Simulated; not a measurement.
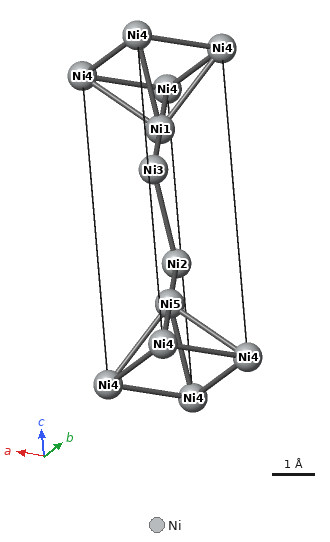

Fig. 1: The structure as given in the input (ball-and-stick view of the reduced cell, seen at an oblique angle; atoms are numbered from 1 in the order of the input). An atom can appear more than once, as a periodic image. Near neighbours in the periodic cell (some may lie outside the picture): Ni has 12 Ni at 2.39 to 2.50 Å.

# Ni: a changed input and its effect

System: Ni (Fmmm, 5 atoms in the cell).
Method of run A: DFT LDA, scalar-relativistic, plane waves, PAW, spin-polarised.

The structure derives from a Materials Project entry. Text and figures count atoms from 1; the logs count them from 0 in places.

Input file, run A:
```yaml
crystal:
  lattice:
    - [3.4728896339, -9.0e-10, 0.0004414912]
    - [-1.7364448193, 9.0228320158, -0.0001845407]
    - [-1.7362357248, 6.6003e-06, 1.6417014071]
  atoms:
    - { symbol: Ni, position: [0.4, 0.8, 0.0], spin: 0.69 }
    - { symbol: Ni, position: [0.2, 0.4, 0.0], spin: 0.69 }
    - { symbol: Ni, position: [0.8, 0.6, 0.0], spin: 0.69 }
    - { symbol: Ni, position: [0.0, 0.0, 0.0], spin: 0.69 }
    - { symbol: Ni, position: [0.6, 0.2, 0.0], spin: 0.69 }
basis:
  ecutwfc: 420
kpoints:
  mp_grid: { grid: [10, 4, 21] }
hamiltonian:
  xc: lda
scf:
  occupations: { method: gaussian, width: 0.1 }
output:
  forces: true
  stress: true
  eigenvalues: true
  populations: true
magnetization:
  spin_polarized: true
```

Launched with:
```bash
dft run input.yaml --threads 8 --pin off --max-ram 28672MiB --backend cpu --events-out ev --progress --plain --runs-dir out
```

Hardware: 8 threads of AMD EPYC (Zen 5), 32 GiB of memory available, shared host.

Output, shortened to warnings, some set-up lines, iterations and results (run A):
```
Warning: 10 symmetry operations that the atoms keep within the bar at which the run's group was sought (crystal.symmetry.tolerance 1.0e-5, or twice it) were not taken beside the 10 unitary ones that the detection took (of a slab, those that keep its plane). If the more symmetric cell is meant, write the vectors of crystal.lattice to more decimals, or, with the positions in fractional coordinates, …
Basis set: ecut = 420 eV, 987 PW (Γ)
Symmetry: 10 space group operations
k-points: 422 of 840
Initial density: superposition of atomic densities (chi_scale 0.1, normalization cell)
[...]
SCF iter   1: F=—  HF=-28862.979807 eV  |F-HF|=—  |Δ(HF+E_count)|=         —  Δρ=1.01e-1 (↑2.77e-2 ↓1.01e-1)  dr2=4.80e0  dr2_m=6.69e-1  M=3.977 μB ∫|m|=4.162 μB  β_m=0.30  …
SCF iter   2: F=—  HF=-28861.788347 eV  |F-HF|=—  |Δ(HF+E_count)|=    1.19e0  Δρ=2.21e-2 (↑2.21e-2 ↓1.90e-2)  dr2=4.88e-2  dr2_m=1.47e-1  M=3.646 μB ∫|m|=3.862 μB  β_m=0.31  …
SCF iter   3: F=—  HF=-28863.601908 eV  |F-HF|=—  |Δ(HF+E_count)|=    1.81e0  Δρ=1.79e-2 (↑1.79e-2 ↓8.93e-3)  dr2=9.16e-2  dr2_m=2.68e-2  M=3.466 μB ∫|m|=3.702 μB  β_m=0.51  …
SCF iter   4: F=—  HF=-28866.034866 eV  |F-HF|=—  |Δ(HF+E_count)|=    2.43e0  Δρ=2.12e-2 (↑1.26e-2 ↓2.12e-2)  dr2=3.20e-1  dr2_m=1.29e-2  M=3.187 μB ∫|m|=3.461 μB  β_m=0.54  …
SCF iter   5: F=—  HF=-28866.614918 eV  |F-HF|=—  |Δ(HF+E_count)|=   5.80e-1  Δρ=3.19e-3 (↑2.02e-3 ↓3.19e-3)  dr2=8.01e-3  dr2_m=7.81e-4  M=3.110 μB ∫|m|=3.390 μB  β_m=0.71  …
SCF iter   6: F=—  HF=-28866.777643 eV  |F-HF|=—  |Δ(HF+E_count)|=   1.63e-1  Δρ=4.20e-3 (↑1.78e-3 ↓4.20e-3)  dr2=1.18e-2  dr2_m=9.50e-4  M=3.028 μB ∫|m|=3.318 μB  β_m=0.86  …
SCF iter   7: F=—  HF=-28866.793853 eV  |F-HF|=—  |Δ(HF+E_count)|=   1.62e-2  Δρ=4.41e-4 (↑1.95e-4 ↓4.41e-4)  dr2=1.32e-4  dr2_m=1.03e-5  M=3.004 μB ∫|m|=3.296 μB  β_m=0.93  …
SCF iter   8: F=—  HF=-28866.793853 eV  |F-HF|=—  |Δ(HF+E_count)|=   2.52e-7  Δρ=1.53e-4 (↑6.44e-5 ↓1.53e-4)  dr2=1.25e-5  dr2_m=1.26e-6  M=3.004 μB ∫|m|=3.295 μB  β_m=0.96  …
SCF iter   9: F=—  HF=-28866.793859 eV  |F-HF|=—  |Δ(HF+E_count)|=   5.66e-6  Δρ=1.15e-4 (↑4.36e-5 ↓1.15e-4)  dr2=7.14e-6  dr2_m=7.11e-7  M=3.004 μB ∫|m|=3.295 μB  β_m=0.98  …
SCF iter  10: F=—  HF=-28866.793858 eV  |F-HF|=—  |Δ(HF+E_count)|=   8.01e-7  Δρ=5.50e-6 (↑2.40e-6 ↓5.50e-6)  dr2=9.31e-9  dr2_m=3.56e-9  M=3.004 μB ∫|m|=3.295 μB  β_m=0.99  …
SCF iter  11: F=-28866.793858 eV  HF=-28866.793858 eV  |F-HF|=2.27e-9  |Δ(HF+E_count)|=   4.48e-9  Δρ=2.86e-6 (↑1.14e-6 ↓2.86e-6)  dr2=2.46e-9  dr2_m=5.54e-10  M=3.004 μB …
SCF 1 converged in 11 iterations: F = -28866.793858 eV  dr2 = 2.46e-9
SCF converged after 11 iterations
Magnetization: 3.0039 μB (46.5020 up, 43.4980 down)
Absolute magnetization: 3.2989 μB (∫|ρ↑−ρ↓|, with the PAW one-centre terms)
Spin contamination: 0.0190 ħ² per cell (⟨S²⟩ above its minimum at these occupations)
Per-site moments (μB) at R_I (Å): [(0.6278202347176016, 0.9856676928280907), (0.6278202347176013, 0.9856676928280907), (0.6278202347176015, 0.9856676928280907), (0.6278202347176015, 0.9856676928280907), (0.6278202347176013, 0.9856676928280907)]
Free energy (F): -28866.793858 eV
Harris-Foulkes:  -28866.793858 eV  (|F-HF|=2.27e-9)
Internal energy: -28866.748837 eV  (E = F + TS)
E sigma→0 (E₀):  -28866.771347 eV
Entropy (-TS):   -0.045021 eV (-9.004 meV/atom)
Fermi energy:    19.002290 eV
--- Per-component energies (eV) ---
  E_band       = -1334.668062
  E_kinetic    = 1419.851181
  E_local      = -16736.086457  (includes V_loc(G=0)·N_el)
  E_nonlocal   = 3190.163182
  E_hartree    = 6981.718711
  E_xc         = -425.734297
  E_vxc        = -551.175182  (∫ρ·V_xc dr)
  E_paw        = -7811.965202  (= ΣΔE_a)
  E_vpaw       = -2620.853477  (= ΣTr[D̂ρ^β])
  E_aug_tail   = 0.002411  (compensation charges beyond the density's cutoff)
  E_ewald      = -15486.868969
  E_core_change = 2.170602  (= ΣΔE_core)
  E_smearing   = -0.045021  (= −TS)
  E_closure    = -0.000000  (closes the sum)
  Σ components = -28866.793858   (vs F -28866.793858, Δ=0.00e0)
--- Forces (eV/Å), atoms counted from 1 ---
  atom   1  Ni     0.00000000     0.00000000     0.00000000
  atom   2  Ni     0.00000000     0.00000000     0.00000000
  atom   3  Ni     0.00000000     0.00000000    -0.00000000
  atom   4  Ni     0.00000000     0.00000000    -0.00000000
  atom   5  Ni     0.00000000     0.00000000     0.00000000
  max |Σ_I F_I| component: 7.27e-25 eV/Å
--- Stress (GPa, compression-positive) ---
       -4.912207       0.048476      -0.000567
        0.048476     -11.951841      -0.000050
       -0.000565      -0.000050       0.007133
  P = ⅓ Tr σ = -5.6190 GPa (-56.190 kbar)
--- Löwdin populations: 5 sites ---
  site symbol       q [e]    m [muB]
     0     Ni     17.7815     0.6226
     1     Ni     17.7815     0.6226
     2     Ni     17.7815     0.6226
     3     Ni     17.7815     0.6226
     4     Ni     17.7815     0.6226
  spilling = 0.012139 (of n_electrons = 90.000000)
```

The input of run B differs as follows (lines with − go, lines with + come):
```diff
-    - { symbol: Ni, position: [0.4, 0.8, 0.0], spin: 0.69 }
-    - { symbol: Ni, position: [0.2, 0.4, 0.0], spin: 0.69 }
-    - { symbol: Ni, position: [0.8, 0.6, 0.0], spin: 0.69 }
-    - { symbol: Ni, position: [0.0, 0.0, 0.0], spin: 0.69 }
-    - { symbol: Ni, position: [0.6, 0.2, 0.0], spin: 0.69 }
+    - { symbol: Ni, position: [0.4, 0.8, 0.0], spin: 0.7 }
+    - { symbol: Ni, position: [0.2, 0.4, 0.0], spin: 0.7 }
+    - { symbol: Ni, position: [0.8, 0.6, 0.0], spin: 0.7 }
+    - { symbol: Ni, position: [0.0, 0.0, 0.0], spin: 0.7 }
+    - { symbol: Ni, position: [0.6, 0.2, 0.0], spin: 0.7 }
-  populations: true
+accuracy: medium
```

How does run B compare with run A?

The energy is the same within 0.01 meV per atom. The number of SCF iterations is the same.

Output, shortened to warnings, some set-up lines, iterations and results (run B):
```
Warning: 10 symmetry operations that the atoms keep within the bar at which the run's group was sought (crystal.symmetry.tolerance 1.0e-5, or twice it) were not taken beside the 10 unitary ones that the detection took (of a slab, those that keep its plane). If the more symmetric cell is meant, write the vectors of crystal.lattice to more decimals, or, with the positions in fractional coordinates, …
Basis set: ecut = 420 eV, 987 PW (Γ)
Symmetry: 10 space group operations
k-points: 422 of 840
Initial density: superposition of atomic densities (chi_scale 0.1, normalization cell)
[...]
SCF iter   1: F=—  HF=-28862.977245 eV  |F-HF|=—  |Δ(HF+E_count)|=         —  Δρ=1.00e-1 (↑2.88e-2 ↓1.00e-1)  dr2=4.80e0  dr2_m=6.25e-1  M=3.982 μB ∫|m|=4.167 μB  β_m=0.30  …
SCF iter   2: F=—  HF=-28861.787678 eV  |F-HF|=—  |Δ(HF+E_count)|=    1.19e0  Δρ=2.13e-2 (↑2.13e-2 ↓1.83e-2)  dr2=4.88e-2  dr2_m=1.32e-1  M=3.649 μB ∫|m|=3.865 μB  β_m=0.31  …
SCF iter   3: F=—  HF=-28863.595807 eV  |F-HF|=—  |Δ(HF+E_count)|=    1.81e0  Δρ=1.73e-2 (↑1.73e-2 ↓9.23e-3)  dr2=9.11e-2  dr2_m=2.33e-2  M=3.468 μB ∫|m|=3.705 μB  β_m=0.51  …
SCF iter   4: F=—  HF=-28866.017770 eV  |F-HF|=—  |Δ(HF+E_count)|=    2.42e0  Δρ=2.14e-2 (↑1.25e-2 ↓2.14e-2)  dr2=3.20e-1  dr2_m=1.40e-2  M=3.190 μB ∫|m|=3.464 μB  β_m=0.54  …
SCF iter   5: F=—  HF=-28866.601000 eV  |F-HF|=—  |Δ(HF+E_count)|=   5.83e-1  Δρ=3.46e-3 (↑2.08e-3 ↓3.46e-3)  dr2=8.83e-3  dr2_m=9.30e-4  M=3.114 μB ∫|m|=3.394 μB  β_m=0.71  …
SCF iter   6: F=—  HF=-28866.777027 eV  |F-HF|=—  |Δ(HF+E_count)|=   1.76e-1  Δρ=4.23e-3 (↑1.75e-3 ↓4.23e-3)  dr2=1.18e-2  dr2_m=1.01e-3  M=3.029 μB ∫|m|=3.319 μB  β_m=0.86  …
SCF iter   7: F=—  HF=-28866.793856 eV  |F-HF|=—  |Δ(HF+E_count)|=   1.68e-2  Δρ=4.17e-4 (↑1.83e-4 ↓4.17e-4)  dr2=1.17e-4  dr2_m=9.57e-6  M=3.004 μB ∫|m|=3.296 μB  β_m=0.93  …
SCF iter   8: F=—  HF=-28866.793853 eV  |F-HF|=—  |Δ(HF+E_count)|=   2.71e-6  Δρ=1.41e-4 (↑6.01e-5 ↓1.41e-4)  dr2=1.04e-5  dr2_m=1.07e-6  M=3.004 μB ∫|m|=3.295 μB  β_m=0.96  …
SCF iter   9: F=—  HF=-28866.793858 eV  |F-HF|=—  |Δ(HF+E_count)|=   5.26e-6  Δρ=1.14e-4 (↑4.28e-5 ↓1.14e-4)  dr2=6.94e-6  dr2_m=7.04e-7  M=3.004 μB ∫|m|=3.295 μB  β_m=0.98  …
SCF iter  10: F=—  HF=-28866.793858 eV  |F-HF|=—  |Δ(HF+E_count)|=   7.06e-7  Δρ=5.67e-6 (↑2.49e-6 ↓5.67e-6)  dr2=9.88e-9  dr2_m=3.83e-9  M=3.004 μB ∫|m|=3.295 μB  β_m=0.99  …
SCF iter  11: F=-28866.793858 eV  HF=-28866.793858 eV  |F-HF|=3.07e-9  |Δ(HF+E_count)|=   5.00e-9  Δρ=3.11e-6 (↑1.31e-6 ↓3.11e-6)  dr2=3.43e-9  dr2_m=6.11e-10  M=3.004 μB …
SCF 1 converged in 11 iterations: F = -28866.793858 eV  dr2 = 3.43e-9
SCF converged after 11 iterations
Magnetization: 3.0039 μB (46.5020 up, 43.4980 down)
Absolute magnetization: 3.2989 μB (∫|ρ↑−ρ↓|, with the PAW one-centre terms)
Spin contamination: 0.0190 ħ² per cell (⟨S²⟩ above its minimum at these occupations)
Per-site moments (μB) at R_I (Å): [(0.62782023411518, 0.9856676928280907), (0.6278202341151805, 0.9856676928280907), (0.62782023411518, 0.9856676928280907), (0.6278202341151802, 0.9856676928280907), (0.6278202341151801, 0.9856676928280907)]
Free energy (F): -28866.793858 eV
Harris-Foulkes:  -28866.793858 eV  (|F-HF|=3.07e-9)
Internal energy: -28866.748837 eV  (E = F + TS)
E sigma→0 (E₀):  -28866.771347 eV
Entropy (-TS):   -0.045021 eV (-9.004 meV/atom)
Fermi energy:    19.002286 eV
--- Per-component energies (eV) ---
  E_band       = -1334.668394
  E_kinetic    = 1419.851141
  E_local      = -16736.087869  (includes V_loc(G=0)·N_el)
  E_nonlocal   = 3190.163630
  E_hartree    = 6981.719840
  E_xc         = -425.734242
  E_vxc        = -551.175110  (∫ρ·V_xc dr)
  E_paw        = -7811.965381  (= ΣΔE_a)
  E_vpaw       = -2620.853471  (= ΣTr[D̂ρ^β])
  E_aug_tail   = 0.002411  (compensation charges beyond the density's cutoff)
  E_ewald      = -15486.868969
  E_core_change = 2.170602  (= ΣΔE_core)
  E_smearing   = -0.045021  (= −TS)
  E_closure    = 0.000000  (closes the sum)
  Σ components = -28866.793858   (vs F -28866.793858, Δ=0.00e0)
--- Forces (eV/Å), atoms counted from 1 ---
  atom   1  Ni     0.00000000     0.00000000     0.00000000
  atom   2  Ni    -0.00000000     0.00000000    -0.00000000
  atom   3  Ni    -0.00000000    -0.00000000    -0.00000000
  atom   4  Ni     0.00000000     0.00000000    -0.00000000
  atom   5  Ni     0.00000000    -0.00000000     0.00000000
  max |Σ_I F_I| component: 1.53e-24 eV/Å
--- Stress (GPa, compression-positive) ---
       -4.912157       0.048472      -0.000564
        0.048471     -11.951786      -0.000050
       -0.000563      -0.000049       0.007181
  P = ⅓ Tr σ = -5.6189 GPa (-56.189 kbar)
```

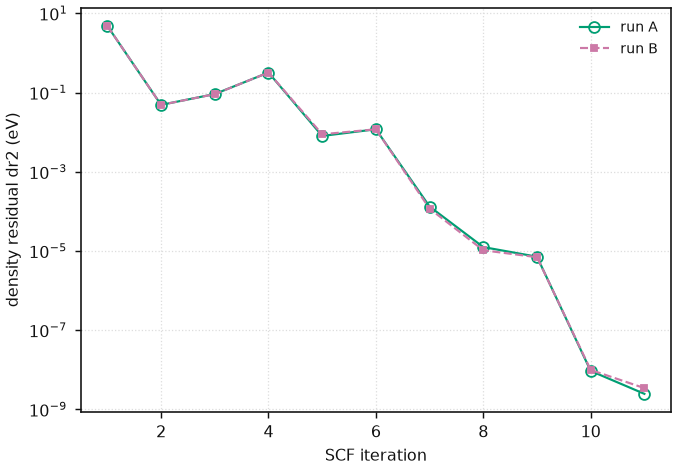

Fig. 2: Convergence of the two runs: density residual dr2 against the SCF iteration. Run A takes 11 iterations in all, and run B takes 11.

The two runs side by side:

```tsv
quantity	run A	run B
outcome	converged	converged
free energy per atom (eV)	−5773.3588	−5773.3588
energy per atom, smearing taken to zero (eV)	−5773.3543	−5773.3543
gap on the mesh (eV)	0.00	0.00
net moment of the cell (μB)	3.00	3.00
absolute moment of the cell (μB)	3.30	3.30
pressure (GPa)	−5.62	−5.62
largest force (eV/Å)	0.000	0.000
SCF iterations	11	11
irreducible k-points	422	422
plane waves at Γ	987	987
wall time (shared host)	16 s	14 s
```

For both runs: Warnings: near-symmetries of the structure were not used.
